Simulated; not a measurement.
System: HC6 (slab).

```xyz
7
Lattice="2.4650 0.0000 0.0000 -1.2325 2.1348 0.0000 0.0000 0.0000 25.6987" Properties=species:S:1:pos:R:3 pbc="T T T"
C     1.2325    0.7116    8.5001
C     0.0000    1.4232    8.5016
C     0.0000    1.4401   11.8911
C     0.0000    0.0170   11.8916
C     0.0000    0.0074   15.4292
C     1.2325    0.7192   15.0970
H     0.0000    0.0073   16.5903
```

The SCF solution may not be the lowest one; the program warned that a starting moment wasn't kept; spin-polarised.

The calculation used an electronic-structure code, DFT PBE+D3(BJ), scalar-relativistic, plane waves, PAW.

What will maps of the valence pseudo-density, electron localisation function and spin density show?

Answer. C–H (1.16 Å): ρ at the midpoint is about 1.6 e/Å³; the ELF climbs to about 1 towards the hydrogen, as it does in any bond to H (an ordinary covalent bond to hydrogen).
The largest spin moments sit on C: +0.3 μB in one cell of 7 atoms, with smaller moments on other sites: H (up to +0.07 μB): with much of the spin spread outside that site. The cell of the calculation (7 atoms) carries 1.0 μB of net spin moment.

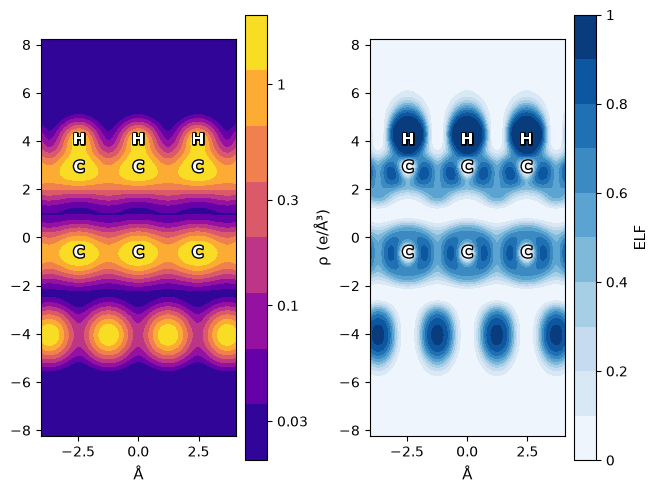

Computed valence pseudo-density and electron localisation function on the (010) plane of the calculation cell, a cut from vacuum to vacuum, in this order. Atoms just off the plane (C, 0.7 Å away) can leave unmarked features too.

Core electrons are frozen (PAW), and the valence fields are smoothed inside the atomic spheres.

Run time: the PBE+D3(BJ) relaxation behind this (7 atoms in its input) took 32 min (wall time) on one thread of Arm Neoverse N1, with a peak memory of 0.75 GiB. The command was `dft run input.yaml --threads 1 --pin off --max-ram 2560MiB --backend cpu --events-out ev --progress --plain --runs-dir out`. The host was shared, so the time is rough. The program was a development build.
